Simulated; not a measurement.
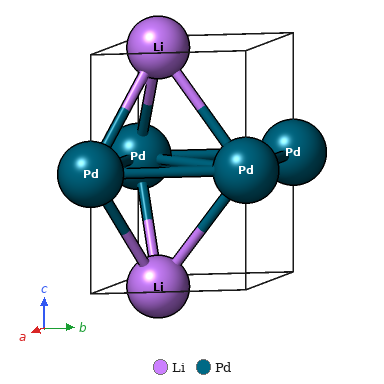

System: LiPd, space group P-6m2 (No. 187). The picture shows the cell.

Starting cell:
```xyz
2
Lattice="2.7412 0.0000 0.0000 -1.3706 2.3739 0.0000 0.0000 0.0000 4.1494" Properties=species:S:1:pos:R:3 pbc="T T T"
Li    1.3706    0.7913    0.0000
Pd    0.0000    0.0000    2.0747
```

Computed with an electronic-structure code: plane-wave density functional theory, PAW datasets, Methfessel-Paxton smearing 0.2 eV: Eliashberg function alpha2F from a displaced supercell, averaged over each step of the axis. Level: PBEsol, no spin polarisation.

- PAW set: soft_2
- wave cutoff: 420 eV
- k mesh: 14×14×8
- supercell: (2, 2, 2)
- fine mesh: 28×28×16

Predict the Eliashberg function α²F against phonon energy.

One of the two strongest peaks, nearly equal, lies near 19.7 meV, with others near 22.0, 47.9 and 55.8 meV; the spectrum ends near 57.5 meV.

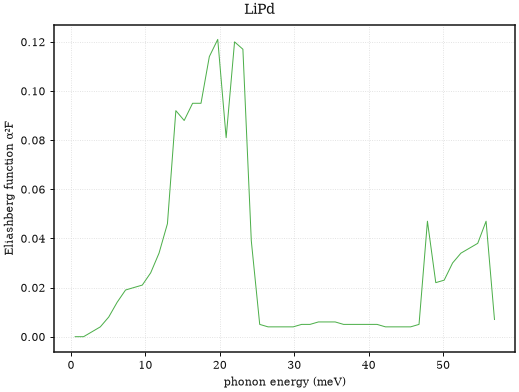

Note: not converged in the fine mesh; small supercell, couplings not converged in it.

Time and hardware: the PBEsol phonon run behind this needed 94 s of wall time on 8 threads of Arm Neoverse V2, with a peak memory of 2.7 GiB. Command: `dft run input.yaml --threads 8 --pin off --max-ram 15360MiB --backend cpu --events-out ev --progress --plain --runs-dir out`. The host was shared, so the time is rough. The program was a development build.
